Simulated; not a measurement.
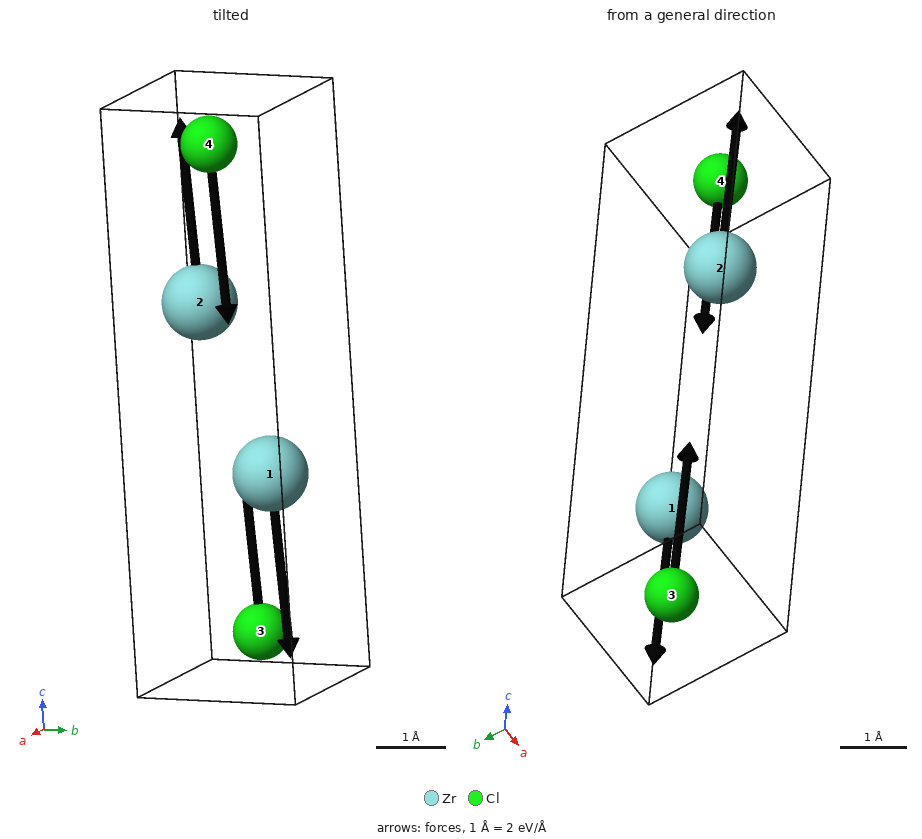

Structure drawing (spheres-only), viewed slightly off an axis and from a general direction. Lines trace the edges of the cell (the run's own, in a reduced setting). The arrows are the computed forces on the atoms.

System: ZrCl. The numbers come from an electronic-structure code, DFT PBEsol, scalar-relativistic, plane waves, PAW, using a 420 eV plane-wave basis, k-points about 0.14 Å⁻¹ apart, Gaussian smearing of 0.1 eV, no spin polarisation.

**Would an optimiser stop at this geometry?**

No. The atoms still feel forces of up to about 4.6 eV/Å, far above a usual threshold of 0.01 to 0.03 eV/Å.

**On average, how strongly is each element pushed?**

Mean magnitudes: about Zr 4.5 eV/Å, Cl 4.6 eV/Å.

Origin of the cell: a structure as deposited in the Crystallography Open Database. The cell was then strained or its atoms displaced on purpose. It went into a calculation with the program.

Run time: the PBEsol single point behind this (4 atoms in its input) took 41 s on one thread (processor not recorded). The program was a development build.
